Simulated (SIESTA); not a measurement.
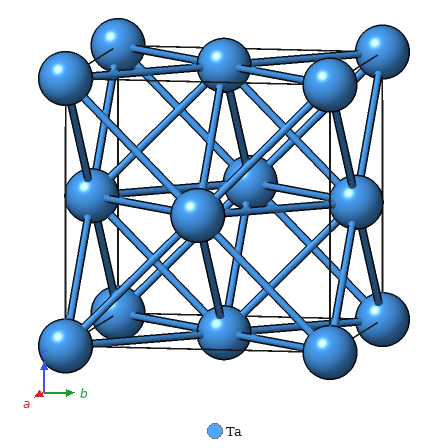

System: Ta, space group Fm-3m (No. 225). The picture shows the conventional cell.

Structure:
```
Ta
1.0
     0.00000    2.11000    2.11000
     2.11000    0.00000    2.11000
     2.11000    2.11000    0.00000
Ta
1
Direct
  0.00000 0.00000 0.00000
```

Computed with SIESTA 5.4.2: DFT in numerical atomic orbitals with pseudopotentials, no spin polarisation; energies at scaled volumes of the given cell, shape and fractions fixed, counted from the fit's minimum, third-order Birch-Murnaghan fit. Level: LDA.

```csv
setting,value
k mesh,11×11×11
occupations,Fermi–Dirac
smearing width,0.05 eV
potentials,"PseudoDojo 0.4 standard, converted to PSML, two zetas on semicore shells"
program settings,"basis DZP, mesh cutoff 800 Ry"
```

Describe the result: the energy and pressure against volume. The volume takes the values 17.66, 18.04, 18.41, 18.79, 19.16, 19.54, 19.92 Å³/atom.

A third-order Birch–Murnaghan fit gives V0 = 17.83 Å³/atom, B0 = 216 GPa and B′ = 3.2. The energy rises from 1 meV/atom at volume 17.66 Å³/atom to 140 meV/atom at 19.92 Å³/atom. The pressure falls from 2.12 GPa at volume 17.66 Å³/atom to −19.95 GPa at 19.92 Å³/atom, and changes sign near 17.84 Å³/atom.

```
volume (Å³/atom)  energy (meV/atom)  pressure (GPa)
           17.66                  1            2.12
           18.04                  2           -2.40
           18.41                 12           -6.52
           18.79                 32          -10.35
           19.16                 61          -13.86
           19.54                 97          -17.04
           19.92                140          -19.95
```

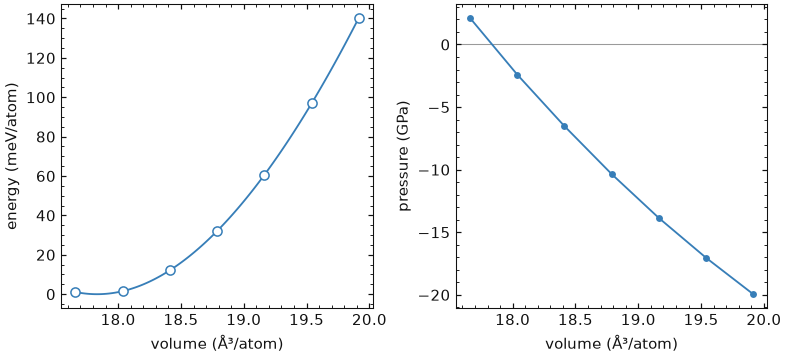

Note: mulliken charges mean little with such far-reaching orbitals; short basis over semicore shells.

Time and hardware: a run of the LDA equation of state behind this took 5.8 min on one thread of AMD EPYC 7R43 (Zen 3). The host was shared, so the time is rough.
